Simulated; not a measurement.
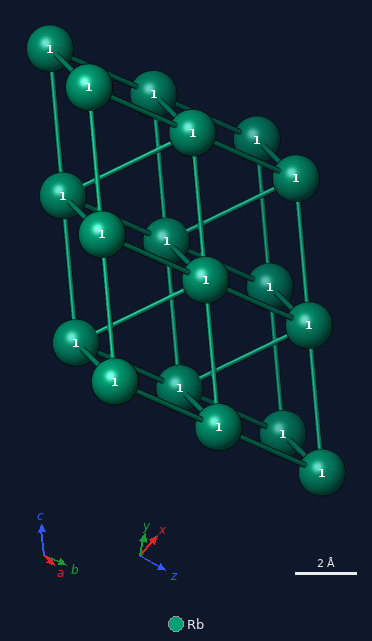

A scan of crystalline Rb (Im-3m): the ratio of the cell's length along z to its lengths across, counted as 1 for the reference, is changed at fixed volume (a tetragonal or Bain path), with the atoms kept at their fractional coordinates. x, y and z are the Cartesian axes of the input. The picture shows the reference cell. The picture is a ball-and-stick view of the cell of the calculation, repeated 1 × 2 × 2 with one cell outlined, seen slightly off an axis.

All numbers below come from DFT PBE, scalar-relativistic, plane waves, PAW. Settings: plane-wave cutoff 420 eV; k-point mesh 14 × 14 × 14; occupations gaussian; smearing width 0.15 eV; no spin polarisation. Energies (free energies at the smearing named) are counted from the cell as listed in its source, which wasn't relaxed.

```
CELL_PARAMETERS angstrom
-2.80600 2.80600 2.80600
2.80600 -2.80600 2.80600
2.80600 2.80600 -2.80600
ATOMIC_POSITIONS crystal
Rb 0.00000 0.00000 0.00000
```

**What energies does the calculation give (the relative ratio: 0.650, 0.707, 0.780, 0.850, 0.920, 0.960, 1.000, 1.050, 1.100, 1.200, 1.300, 1.414, 1.500)?**

| axial ratio over its reference value | energy change (meV/atom) |
| --- | --- |
| 0.650 | 73.7 |
| 0.707 | 38.4 |
| 0.780 | 15.0 |
| 0.850 | 4.7 |
| 0.920 | 0.9 |
| 0.960 | 0.2 |
| 1.000 | 0.0 |
| 1.050 | 0.2 |
| 1.100 | 0.5 |
| 1.200 | 0.4 |
| 1.300 | −0.3 |
| 1.414 | −0.9 |
| 1.500 | −0.3 |

The lowest computed point lies at the relative ratio 1.414 (−0.9 meV/atom). The end points stand at 73.7 meV/atom (0.65) and −0.3 meV/atom (1.50). The distortion takes the space group from Im-3m to I4/mmm. At the relative ratio 1.50 the cell of the drawing goes a 4.860 → 5.053 Å, b 4.860 → 5.053 Å, c 4.860 → 5.053 Å, α 109.5° → 122.0°, β 109.5° → 122.0°, γ 109.5° → 86.6°.

As a plot:

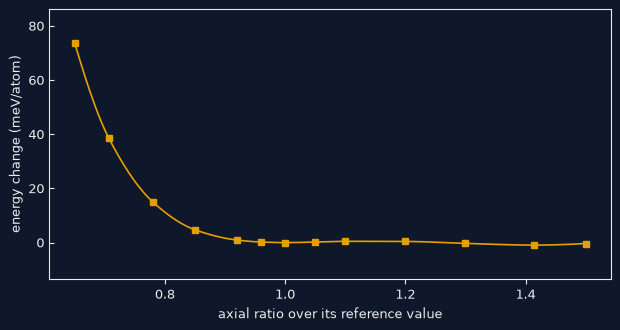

Timing: 13 of the runs behind this (PBE single point) took 5.1 to 16 s of wall time each (median 11 s), on one thread of Arm Neoverse V1. Launch command: `dft run input.yaml --threads 1 --pin off --max-ram 2560MiB --backend cpu --events-out ev --progress --plain --runs-dir out`. The hosts were shared with other jobs. The program was a development build.
